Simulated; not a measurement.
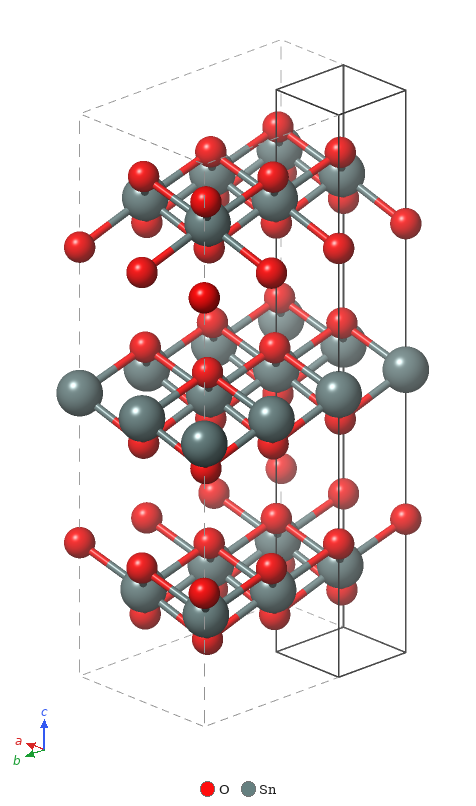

A ball-and-stick rendering, viewed from a general direction. The structure is repeated 2×3×1 times; solid lines mark one drawn cell (a repeat of the simulation cell). Cell: a = 3.234 Å, b = 3.234 Å, c = 14.402 Å, α = 90.00°, β = 90.00°, γ = 120.00°.

Chemical formula SnO₂. Strictly the space group is R3m (No. 160, within 0.01 Å). It is a distorted form of a rhombohedral (trigonal R) structure, space group R-3m (No. 166) within 0.25 Å: cadmium chloride (CdCl₂) type. Atoms per cell: 9 (3 Sn, 6 O). O bonds to three Sn in a trigonal pyramidal arrangement at about 2.1 Å. Sn is coordinated by six O in a distorted octahedral arrangement at about 2.1 Å. The contacts within bonding distance build SnO2 layers parallel to (001).

The cell started as a structure listed in the Materials Project. The cell was then strained or its atoms displaced on purpose. The program was used for an electronic-structure calculation on it.

At this level of theory the cell isn't at rest (forces up to 0.9 eV/Å), so its distances can differ from those at equilibrium, the more so the softer the solid.

Cost: the PBE single point behind this (3 atoms in its input) needed 30 s of wall time on one thread (processor not recorded). Command: `dft run input.yaml --threads 1 --pin off --max-ram 1331MiB --backend cpu --events-out ev --progress --plain --runs-dir out`. The program was a development build.
